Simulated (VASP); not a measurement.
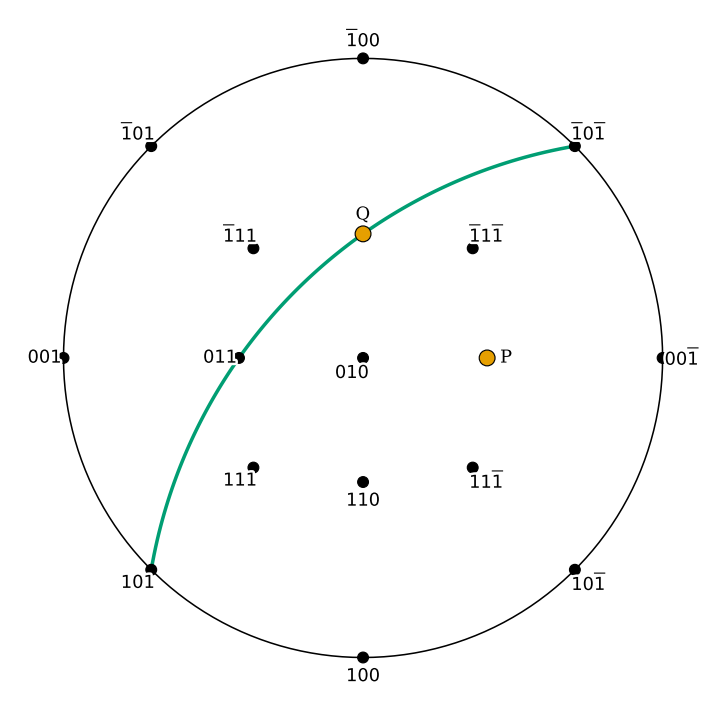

For Ti3AlN, a cell listed in the Materials Project, as set up for an electronic-structure calculation: stereographic projection of plane normals (upper hemisphere) centred on (0 1 0). All values are computed from the atomic coordinates in the standard setting (tolerance 0.002 Å).

a = 4.117 Å, b = 4.117 Å, c = 4.117 Å, α = 90.00°, β = 90.00°, γ = 90.00°.

> Index the poles marked P, Q.

P is (0 1 −1), 45.0° from the centre; Q is (−1 1 0), 45.0° from the centre.

> Which zone does the coloured great circle trace?

The zone [1 1 −1]: its poles satisfy h + k − l = 0.

> What is the angle between the normals of (−1 1 1) and (−1 1 0), and what are their d_hkl = 1/|g|?

35.3°; d = 2.377 Å and 2.911 Å.

The PBE single point behind this (5 atoms in its input) needed 54 s (wall time) on one MPI rank of Intel Xeon Platinum 8488C (Sapphire Rapids). The command was `mpirun -np 1 vasp_std > vasp.out`. The host was shared with other jobs, which can slow a run.
